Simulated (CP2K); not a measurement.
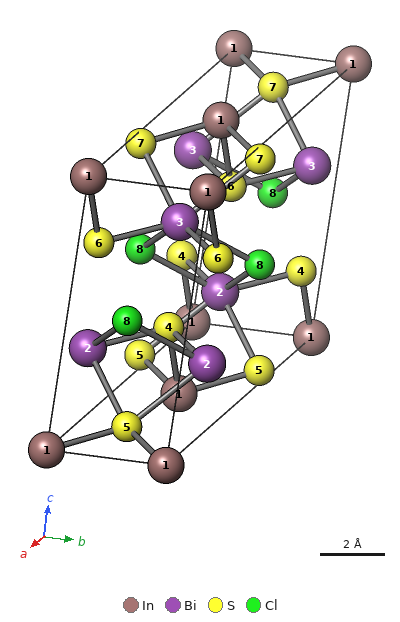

The structure (ball-and-stick view of the cell 2 times as large as that of the calculation, set on its symmetry axes, seen slightly off an axis; atoms are numbered from 1 in the order of the input). An atom can appear more than once, as a periodic image.

Single-point calculation of InBi$_{2}$S$_{4}$Cl

InBi$_{2}$S$_{4}$Cl (8 atoms in the cell), computed with DFT, PBE, Gaussian and plane waves, basis SZV-MOLOPT-SR-GTH, GTH potentials (CP2K 2026.2).

The structure derives from a Materials Project entry. The geometry comes from this level: r2scan-rvv10 (a point of a series of volumes). It belongs to a series of runs on one base structure; here: volume +12%.

Input:
```
&GLOBAL
 PROJECT run
 RUN_TYPE ENERGY_FORCE
 PRINT_LEVEL LOW
&END GLOBAL
&FORCE_EVAL
 METHOD QS
 STRESS_TENSOR ANALYTICAL
 &DFT
  BASIS_SET_FILE_NAME BASIS_MOLOPT
  POTENTIAL_FILE_NAME GTH_POTENTIALS
  &QS
   EXTRAPOLATION USE_GUESS
  &END QS
  &MGRID
   CUTOFF 350
   REL_CUTOFF 50
  &END MGRID
  &XC
   &XC_FUNCTIONAL PBE
   &END XC_FUNCTIONAL
  &END XC
  &KPOINTS
   SCHEME MONKHORST-PACK 5 5 3
   SYMMETRY F
   FULL_GRID F
  &END KPOINTS
  &SCF
   ADDED_MOS 14
   EPS_SCF 1e-6
   MAX_SCF 80
   &DIAGONALIZATION
   &END DIAGONALIZATION
   &MIXING
    METHOD BROYDEN_MIXING
    ALPHA 0.3
   &END MIXING
   &SMEAR
    METHOD FERMI_DIRAC
    ELECTRONIC_TEMPERATURE [K] 232
   &END SMEAR
   &PRINT
    &ITERATION_INFO
    &END ITERATION_INFO
   &END PRINT
  &END SCF
 &END DFT
 &SUBSYS
  &CELL
   A 6.74150586 0.00000000 0.00000000
   B 5.52027505 3.86968534 0.00000000
   C -3.54389928 -1.11841626 7.97166664
  &END CELL
  &COORD
   SCALED
   In 0.00000000 0.00000000 0.00000000
   Bi 0.79650486 0.79650486 0.27673203
   Bi 0.20349514 0.20349514 0.72326797
   S 0.16223520 0.16223520 0.31802552
   S 0.37486738 0.37486738 0.05482124
   S 0.83776480 0.83776480 0.68197448
   S 0.62513262 0.62513262 0.94517876
   Cl 0.50000000 0.50000000 0.50000000
  &END COORD
  &KIND In
   BASIS_SET SZV-MOLOPT-SR-GTH
   POTENTIAL GTH-PBE
  &END KIND
  &KIND Bi
   BASIS_SET SZV-MOLOPT-SR-GTH
   POTENTIAL GTH-PBE
  &END KIND
  &KIND S
   BASIS_SET SZV-MOLOPT-SR-GTH
   POTENTIAL GTH-PBE
  &END KIND
  &KIND Cl
   BASIS_SET SZV-MOLOPT-SR-GTH
   POTENTIAL GTH-PBE
  &END KIND
 &END SUBSYS
 &PRINT
  &STRESS_TENSOR
  &END STRESS_TENSOR
  &FORCES
  &END FORCES
 &END PRINT
&END FORCE_EVAL
```

Run as:
```bash
cp2k.psmp -i run.inp
```

What the program printed:
```
zikuio

 CP2K| version string:                                       CP2K version 2026.2
 CP2K|            -lib tblite libvori libbqb
 CP2K| Input file name                                                   run.inp

 GLOBAL| Force Environment number                                              1
 GLOBAL| Cholesky decomposition library                                ScaLAPACK
 GLOBAL| Direct generalized diagonalization requested                          F
 GLOBAL| Matrix multiplication library                                 ScaLAPACK

 GENERATE|  Preliminary Number of Bonds generated:                             0
 GENERATE|  Achieved consistency in connectivity generation.

 *******************************************************************************
 *******************************************************************************
 **                                                                           **
 **     #####                         ##              ##                      **
 **    ##   ##            ##          ##              ##                      **
 **   ##     ##                       ##            ######                    **
 **   ##     ##  ##   ##  ##   #####  ##  ##   ####   ##    #####    #####    **
 **   ##     ##  ##   ##  ##  ##      ## ##   ##      ##   ##   ##  ##   ##   **
 **   ##  ## ##  ##   ##  ##  ##      ####     ###    ##   ######   ######    **
 **    ##  ###   ##   ##  ##  ##      ## ##      ##   ##   ##       ##        **
 **     #######   #####   ##   #####  ##  ##  ####    ##    #####   ##        **
 **           ##                                                    ##        **
 **                                                                           **
 **                                                ... make the atoms dance   **
 **                                                                           **
 **                      J. Chem. Phys. 152, 194103 (2020)                    **
 **                                                                           **
 *******************************************************************************

 *** available. The full set of unoccupied MOs will be used. Use           ***
 *** 'ADDED_MOS -1' to always use all available MOs and to get rid of this ***
 *** warning.                                                              ***

 TOTAL NUMBERS AND MAXIMUM NUMBERS

  Total number of            - Atomic kinds:                                   4
                             - Atoms:                                          8
                             - Shell sets:                                     8
                             - Shells:                                        17
                             - Primitive Cartesian functions:                 36
                             - Cartesian basis functions:                     38
                             - Spherical basis functions:                     37

  Maximum angular momentum of- Orbital basis functions:                        2
                             - Local part of the GTH pseudopotential:          0
                             - Non-local part of the GTH pseudopotential:      4

 SCF PARAMETERS         Density guess:                                    ATOMIC
                        --------------------------------------------------------
                        max_scf:                                              80
                        max_scf_history:                                       0
                        max_diis:                                              4
                        --------------------------------------------------------
                        eps_scf:                                        1.00E-06
                        eps_scf_history:                                0.00E+00
                        eps_diis:                                       1.00E-01
                        eps_eigval:                                     1.00E-05
                        --------------------------------------------------------
                        level_shift [a.u.]:                             0.000000
                        added MOs                                        10    0
                        --------------------------------------------------------
                        Mixing method:                            BROYDEN_MIXING
                                                charge density mixing in g-space
                        --------------------------------------------------------
                        Smear method:                                FERMI_DIRAC
                        Electronic temperature [K]:                        232.0
                        Electronic temperature [a.u.]:                  7.35E-04
                        Accuracy threshold:                             1.00E-10
                        --------------------------------------------------------
                        No outer SCF

 Extrapolation method: initial_guess

 Number of electrons:                                                         54
 Number of occupied orbitals:                                                 27
 Number of molecular orbitals:                                                37

 Number of orbital functions:                                                 37
 Number of independent orbital functions:                                     37

 SCF WAVEFUNCTION OPTIMIZATION

  ------------------------------------------------------------------------------
     1 NoMix/Diag. 0.30E+00    0.4     0.59677353      -122.0907651873 -1.22E+02
     2 Broy./Diag. 0.30E+00    0.6     0.23787875      -124.0807479638 -1.99E+00
     3 Broy./Diag. 0.30E+00    0.6     0.08344662      -123.1225330452  9.58E-01
     4 Broy./Diag. 0.30E+00    0.6     0.07711659      -122.8745404674  2.48E-01
     5 Broy./Diag. 0.30E+00    0.6     0.01813506      -122.8732716871  1.27E-03
     6 Broy./Diag. 0.30E+00    0.6     0.00456318      -122.7496266225  1.24E-01
     7 Broy./Diag. 0.30E+00    0.6     0.00364656      -122.7280431844  2.16E-02
     8 Broy./Diag. 0.30E+00    0.6     0.00231232      -122.7162768517  1.18E-02
     9 Broy./Diag. 0.30E+00    0.6     0.00049528      -122.7150166433  1.26E-03
    10 Broy./Diag. 0.30E+00    0.6     0.00009726      -122.7151116843 -9.50E-05
    11 Broy./Diag. 0.30E+00    0.6     0.00010864      -122.7157157499 -6.04E-04
    12 Broy./Diag. 0.30E+00    0.6     0.00001843      -122.7157623866 -4.66E-05
    13 Broy./Diag. 0.30E+00    0.6     0.00001163      -122.7158848137 -1.22E-04
    14 Broy./Diag. 0.30E+00    0.6     0.00000573      -122.7159746190 -8.98E-05
    15 Broy./Diag. 0.30E+00    0.6     0.00000085      -122.7160089548 -3.43E-05

  *** SCF run converged in    15 steps ***

  Electronic density on regular grids:        -53.9999999791        0.0000000209
  Core density on regular grids:               53.9999999916       -0.0000000084
  Total charge density on r-space grids:        0.0000000125
  Total charge density g-space grids:           0.0000000125

  Overlap energy of the core charge distribution:               0.00000000002834
  Self energy of the core charge distribution:               -243.69658204788445
  Core Hamiltonian energy:                                     66.02251142012400
  Hartree energy:                                              77.57607044101033
  Exchange-correlation energy:                                -22.61800876805766
  Electronic entropic energy:                                  -0.00000000000000
  Fermi energy:                                                 0.20275256199229

  Total energy:                                              -122.71600895477943
  Total energy (extrapolated to T->0):                       -122.71600895477943

 ENERGY| Total FORCE_EVAL ( QS ) energy [hartree]           -122.716036350862680

 FORCES| Atomic forces [hartree/bohr]
 FORCES|   Atom     x               y               z               |f|
 FORCES|      1 -4.18850075E-08 -2.85727701E-08  5.30986260E-08   7.34181254E-08
 FORCES|      2 -1.27061864E-02 -4.00985316E-03 -5.65668042E-03   1.44749483E-02
 FORCES|      3  1.27061915E-02  4.00981687E-03  5.65679965E-03   1.44749894E-02
 FORCES|      4  9.16189261E-03  2.88926433E-03 -4.86793644E-03   1.07696300E-02
 FORCES|      5  8.78859328E-03  2.77546753E-03 -9.70880999E-03   1.33866943E-02
 FORCES|      6 -9.16188024E-03 -2.88923848E-03  4.86790134E-03   1.07695966E-02
 FORCES|      7 -8.78857363E-03 -2.77543618E-03  9.70876645E-03   1.33866433E-02
 FORCES|      8  4.73073350E-09  7.65540957E-09 -9.37138970E-08   9.41449926E-08
 FORCES| Sum     4.66390271E-12  2.60671172E-12 -5.21033462E-12
 FORCES| Total atomic force                                       7.46287621E-12

 STRESS| Analytical stress tensor [bar]
 STRESS|                        x                   y                   z
 STRESS|      x       -2.57914926500E+04   2.78368696299E+02   1.08808659473E+04
 STRESS|      y        2.78368696299E+02  -2.66002278948E+04   3.43027696711E+03
 STRESS|      z        1.08808659473E+04   3.43027696711E+03  -3.10859956826E+04
 STRESS| 1/3 Trace                                            -2.78259054091E+04
 STRESS| Determinant                                          -1.78508859016E+13

 STRESS| Eigenvectors and eigenvalues of the analytical stress tensor [bar]
 STRESS|                        1                   2                   3
 STRESS| Eigenvalues  -4.01172055838E+04  -2.66867653431E+04  -1.66737453004E+04
 STRESS|      x          -0.591898518909     -0.300549323847      0.747881171877
 STRESS|      y          -0.186788235341      0.953766216632      0.235457340405
 STRESS|      z           0.784070340244      0.000328553288      0.620671888844
```

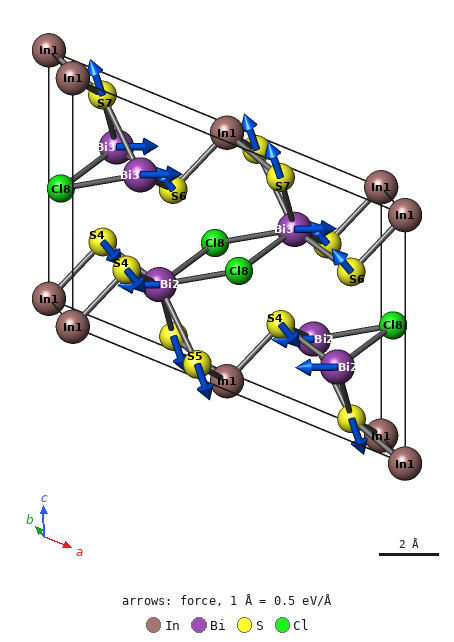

Forces on the atoms as blue arrows (ball-and-stick view of the cell 2 times as large as that of the calculation, set on its symmetry axes, seen slightly off an axis; atoms are numbered from 1 in the order of the input). The largest act on Bi2, Bi3 (0.74 eV/Å); S5, S7 (0.69 eV/Å); S4, S6 (0.55 eV/Å). The geometry is not a stationary point of this energy.

Summary:

```tsv
quantity	value
outcome	converged
space group (tolerance 0.01 Å)	C2/m (12)
free energy	−3339.2734 eV
pressure	−2.78 GPa
largest force (length of the vector)	0.744 eV/Å
hardware	2 threads of Arm Neoverse V2, 24 GiB of memory available, shared host
wall time	9.9 s (CPU time 18 s)
peak memory	0.45 GiB
```

Notes:

Spin–orbit coupling is left out, which matters for Bi.
